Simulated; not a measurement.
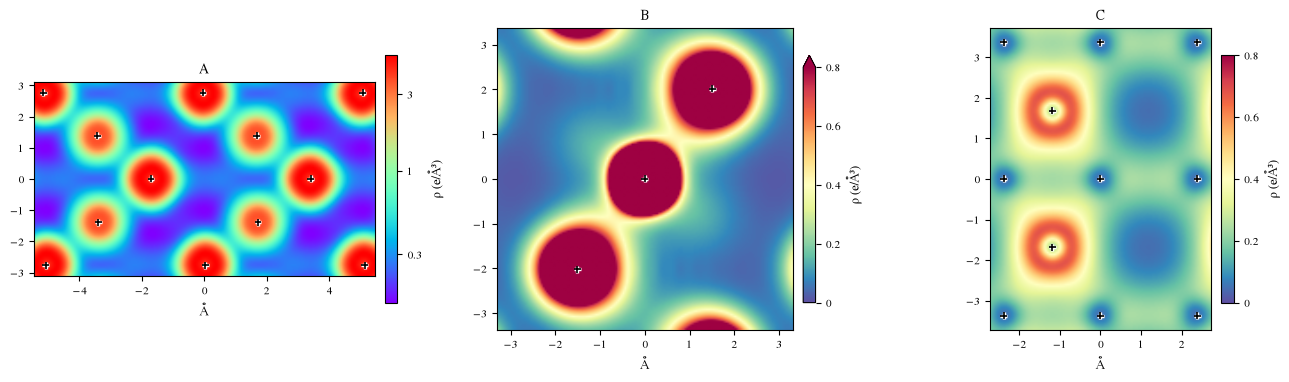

The valence charge density (pseudo) of 3 systems, each on a plane through atoms (crosses mark nuclei in the plane).

Computed with an electronic-structure code, DFT, PBEsol, PAW with the program's default frozen-core files, scalar-relativistic.

System 1: TiSe₂, the (110) plane of the conventional cell. Space group P-3m1; not relaxed (largest force 0.3 eV/Å); computed without spin polarisation.

```cif
data_structure
_symmetry_space_group_name_H-M 'P 1'
_symmetry_Int_Tables_number 1
_cell_length_a 3.4882
_cell_length_b 3.4882
_cell_length_c 5.9229
_cell_angle_alpha 90.000
_cell_angle_beta 90.000
_cell_angle_gamma 120.000
_cell_volume 62.41
loop_
_atom_site_label
_atom_site_type_symbol
_atom_site_fract_x
_atom_site_fract_y
_atom_site_fract_z
_atom_site_occupancy
Ti1 Ti 0.00000 0.00000 0.00000 1
Se1 Se 0.33333 0.66667 0.25520 1
Se2 Se 0.66667 0.33333 0.74480 1
```

System 2: NbN, the (010) plane of the standardised cell. Space group P-1; changed on purpose from its base cell (equal xy, yz and zx shear strains of -1 %, PAW files); computed pressure about −4 GPa in this cell.

```
Nb N
1.0
     4.43765    2.54725   -0.03510
    -1.49635    2.57692   -0.00543
    -0.02769   -0.02769    5.53800
Nb N
4 4
Direct
  0.16667 0.50000 0.25000
  0.66667 0.00000 0.25000
  0.33333 0.00000 0.75000
  0.83333 0.50000 0.75000
  0.00000 0.00000 0.00000
  0.50000 0.50000 0.00000
  0.00000 0.00000 0.50000
  0.50000 0.50000 0.50000
```

System 3: Be₂B, the (110) plane of the conventional cell. Space group Fm-3m; computed pressure about −16 GPa in this cell; computed without spin polarisation.

### Match each panel to its system.

Panel A is system 2, NbN: the plane holds Nb and N. Nb–N (2.18 Å): ρ at the midpoint is about 0.6 e/Å³. Panel B is system 1, TiSe₂: the plane holds Ti and Se. Ti–Se (2.52 Å): ρ is about 0.44 e/Å³ halfway. Panel C is system 3, Be₂B: the plane holds Be and B. Be–B (2.06 Å): ρ at the midpoint is about 0.4 e/Å³.

Timing: 3 timed runs behind this (inputs of 3 to 4 atoms) needed 1.8 to 43 s of wall time each, on one thread of Arm Neoverse V1 or Arm Neoverse V2. Launch command of the longest: `dft run input.yaml --threads 1 --pin off --max-ram 6144MiB --backend cpu --events-out ev --progress --plain --runs-dir out`. The hosts were shared with other jobs. The program was a development build.
